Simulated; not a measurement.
# Two runs on AlN

System: AlN (P6₃mc, 4 atoms in the cell).
Method of run 1: DFT PBE, scalar-relativistic, plane waves, PAW, no spin polarisation.

The structure derives from an entry of the Crystallography Open Database. Text and figures count atoms from 1; the logs count them from 0 in places.

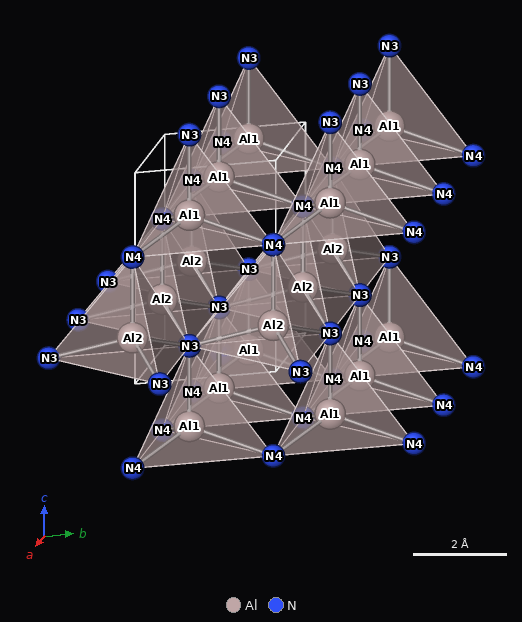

Fig. 1: The input geometry (polyhedral view of the cell of the calculation, repeated 3 × 2 × 1, seen slightly off an axis; polyhedra are completed across the faces of the cell; atoms are numbered from 1 in the order of the input).

### The input, run 1
```yaml
crystal:
  lattice:
    - [3.2184613667, 0.0, 0.0]
    - [-1.6092306834, 2.7872693047, 0.0]
    - [0.0, 0.0, 4.7466526018]
  atoms:
    - { symbol: Al, position: [0.3333333333, 0.6666666667, 0.0017287175] }
    - { symbol: Al, position: [0.6666666667, 0.3333333333, 0.5017287175] }
    - { symbol: "N", position: [0.3333333333, 0.6666666667, 0.3832712825] }
    - { symbol: "N", position: [0.6666666667, 0.3333333333, 0.8832712825] }
basis:
  ecutwfc: 420
kpoints:
  mp_grid: { grid: [12, 12, 6] }
hamiltonian:
  xc: pbe
scf:
  occupations: { method: gaussian, width: 0.05 }
output:
  forces: true
  stress: true
  eigenvalues: true
```

Launched with:
```bash
dft run input.yaml --threads 1 --pin off --max-ram 2560MiB --backend cpu --events-out ev --progress --plain --runs-dir out
```

Hardware: 1 thread of Arm Neoverse V1, 24 GiB of memory available, shared host.

### Output, shortened to warnings, some set-up lines, iterations and results (run 1)
```
Basis set: ecut = 420 eV, 867 PW (Γ), exchange–correlation on 48×48×64 points (8 copies of the dense FFT grid, shifted against one another)
Symmetry: 12 space group operations
k-points: 76 of 864 (time reversal used)
Initial density: superposition of atomic densities (neutral atoms: chi_scale 0, normalization atom), corrected by the library's trained network
[...]
SCF iter   1: F=—  HF=-1848.266105 eV  |F-HF|=—  |Δ(HF+E_count)|=         —  Δρ=1.13e-3  dr2=1.54e-4  ethr=1.77e-3  ⟨swp⟩=5.5  Hψ=5896  notcnv=0
SCF iter   2: F=—  HF=-1848.266448 eV  |F-HF|=—  |Δ(HF+E_count)|=   3.44e-4  Δρ=5.42e-4  dr2=3.27e-5  ethr=9.64e-7  ⟨swp⟩=2.3  Hψ=2105  notcnv=0
SCF iter   3: F=—  HF=-1848.266845 eV  |F-HF|=—  |Δ(HF+E_count)|=   3.97e-4  Δρ=5.50e-5  dr2=4.46e-7  ethr=2.04e-7  ⟨swp⟩=2.2  Hψ=1473  notcnv=0
SCF iter   4: F=-1848.266846 eV  HF=-1848.266846 eV  |F-HF|=3.15e-8  |Δ(HF+E_count)|=   5.13e-7  Δρ=1.37e-5  dr2=3.02e-8  ethr=2.79e-9  ⟨swp⟩=2.1  Hψ=1389  notcnv=0
SCF iter   5: F=-1848.266846 eV  HF=-1848.266846 eV  |F-HF|=7.96e-12  |Δ(HF+E_count)|=   3.56e-8  Δρ=3.65e-6  dr2=2.75e-9  ethr=1.89e-10  ⟨swp⟩=2.6  Hψ=1621  notcnv=0
SCF iter   6: F=-1848.266846 eV  HF=-1848.266846 eV  |F-HF|=3.64e-12  |Δ(HF+E_count)|=   1.07e-9  Δρ=3.30e-7  dr2=2.09e-11  ethr=1.72e-11  ⟨swp⟩=2.0  Hψ=2752  notcnv=0
SCF 1 converged in 6 iterations: F = -1848.266846 eV  dr2 = 2.09e-11
SCF converged after 6 iterations
Free energy (F): -1848.266846 eV
Harris-Foulkes:  -1848.266846 eV  (|F-HF|=3.64e-12)
Internal energy: -1848.266846 eV  (E = F + TS)
E sigma→0 (E₀):  -1848.266846 eV
Fermi energy:    9.046231 eV
--- Per-component energies (eV) ---
  E_band       = 28.064684
  E_kinetic    = 317.741184
  E_local      = -454.592036  (includes V_loc(G=0)·N_el)
  E_nonlocal   = 110.572873
  E_hartree    = 158.073172
  E_xc         = -203.335570
  E_vxc        = -215.492479  (∫ρ·V_xc dr)
  E_paw        = -1190.100913  (= ΣΔE_a)
  E_vpaw       = -46.311456  (= ΣTr[D̂ρ^β])
  E_aug_tail   = 0.000199  (compensation charges beyond the density's cutoff)
  E_ewald      = -586.625753
  E_smearing   = -0.000000  (= −TS)
  E_closure    = 0.000000  (closes the sum)
  Σ components = -1848.266846   (vs F -1848.266846, Δ=0.00e0)
--- Forces (eV/Å), atoms counted from 1 ---
  atom   1  Al    -0.00000000     0.00000000    -1.26620851
  atom   2  Al     0.00000000    -0.00000000    -1.26620851
  atom   3  N     -0.00000000    -0.00000000     1.26613661
  atom   4  N     -0.00000000     0.00000000     1.26613661
  max |Σ_I F_I| component: 1.44e-4 eV/Å
--- Stress (GPa, compression-positive) ---
       -9.976807      -0.000000      -0.000000
       -0.000000      -9.976807      -0.000000
       -0.000000      -0.000000      23.140359
  P = ⅓ Tr σ = 1.0622 GPa (10.622 kbar)
```

For run 2 the input was changed thus:
```diff
-  mp_grid: { grid: [12, 12, 6] }
+  mp_grid: { grid: [15, 15, 8] }
```

How does run 2 compare with run 1?

The free energy of run 2 is 0.01 meV per atom higher, which measures how much it depends on this numerical setting. The number of SCF iterations is the same. The irreducible k-points go from 76 to 135. On the same kind of shared host run 2 took about 1.8 times as long.

### Output, shortened to warnings, some set-up lines, iterations and results (run 2)
```
Basis set: ecut = 420 eV, 867 PW (Γ), exchange–correlation on 48×48×64 points (8 copies of the dense FFT grid, shifted against one another)
Symmetry: 12 space group operations
k-points: 135 of 1800 (time reversal used)
Initial density: superposition of atomic densities (neutral atoms: chi_scale 0, normalization atom), corrected by the library's trained network
[...]
SCF iter   1: F=—  HF=-1848.266052 eV  |F-HF|=—  |Δ(HF+E_count)|=         —  Δρ=1.13e-3  dr2=1.55e-4  ethr=1.77e-3  ⟨swp⟩=5.4  Hψ=10463  notcnv=0
SCF iter   2: F=—  HF=-1848.266411 eV  |F-HF|=—  |Δ(HF+E_count)|=   3.59e-4  Δρ=5.43e-4  dr2=3.27e-5  ethr=9.67e-7  ⟨swp⟩=2.3  Hψ=3736  notcnv=0
SCF iter   3: F=—  HF=-1848.266809 eV  |F-HF|=—  |Δ(HF+E_count)|=   3.98e-4  Δρ=6.42e-5  dr2=6.98e-7  ethr=2.05e-7  ⟨swp⟩=2.1  Hψ=2605  notcnv=0
SCF iter   4: F=-1848.266809 eV  HF=-1848.266809 eV  |F-HF|=4.07e-8  |Δ(HF+E_count)|=   5.21e-7  Δρ=1.55e-5  dr2=3.67e-8  ethr=4.36e-9  ⟨swp⟩=2.1  Hψ=2432  notcnv=0
SCF iter   5: F=-1848.266809 eV  HF=-1848.266809 eV  |F-HF|=1.98e-9  |Δ(HF+E_count)|=   4.34e-8  Δρ=4.44e-6  dr2=3.14e-9  ethr=2.29e-10  ⟨swp⟩=3.0  Hψ=3039  notcnv=0
SCF iter   6: F=-1848.266809 eV  HF=-1848.266809 eV  |F-HF|=4.09e-12  |Δ(HF+E_count)|=   2.77e-9  Δρ=3.17e-7  dr2=2.18e-11  ethr=1.96e-11  ⟨swp⟩=1.8  Hψ=5237  notcnv=0
SCF 1 converged in 6 iterations: F = -1848.266809 eV  dr2 = 2.18e-11
SCF converged after 6 iterations
Free energy (F): -1848.266809 eV
Harris-Foulkes:  -1848.266809 eV  (|F-HF|=4.09e-12)
Internal energy: -1848.266809 eV  (E = F + TS)
E sigma→0 (E₀):  -1848.266809 eV
Fermi energy:    9.046223 eV
--- Per-component energies (eV) ---
  E_band       = 28.064635
  E_kinetic    = 317.741661
  E_local      = -454.591957  (includes V_loc(G=0)·N_el)
  E_nonlocal   = 110.572362
  E_hartree    = 158.073130
  E_xc         = -203.335713
  E_vxc        = -215.492665  (∫ρ·V_xc dr)
  E_paw        = -1190.100738  (= ΣΔE_a)
  E_vpaw       = -46.311279  (= ΣTr[D̂ρ^β])
  E_aug_tail   = 0.000199  (compensation charges beyond the density's cutoff)
  E_ewald      = -586.625753
  E_smearing   = -0.000000  (= −TS)
  E_closure    = -0.000000  (closes the sum)
  Σ components = -1848.266809   (vs F -1848.266809, Δ=0.00e0)
--- Forces (eV/Å), atoms counted from 1 ---
  atom   1  Al    -0.00000000     0.00000000    -1.26621500
  atom   2  Al     0.00000000    -0.00000000    -1.26621500
  atom   3  N     -0.00000000    -0.00000000     1.26614368
  atom   4  N     -0.00000000     0.00000000     1.26614368
  max |Σ_I F_I| component: 1.43e-4 eV/Å
--- Stress (GPa, compression-positive) ---
       -9.977243      -0.000000      -0.000000
        0.000000      -9.977243      -0.000000
       -0.000000      -0.000000      23.139048
  P = ⅓ Tr σ = 1.0615 GPa (10.615 kbar)
```

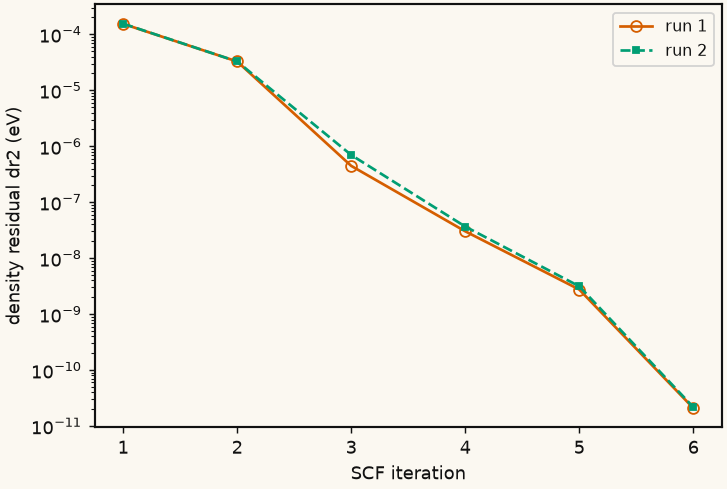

Fig. 2: Convergence of the two runs: density residual dr2 against the SCF iteration. Run 1 takes 6 iterations in all, and run 2 takes 6.

### The two runs side by side

```tsv
quantity	run 1	run 2
outcome	converged	converged
free energy per atom (eV)	−462.0667	−462.0667
gap on the mesh (eV)	3.81	3.81
pressure (GPa)	1.06	1.06
largest force (eV/Å)	1.266	1.266
SCF iterations	6	6
irreducible k-points	76	135
plane waves at Γ	867	867
wall time (shared host)	3.8 s	6.8 s
```
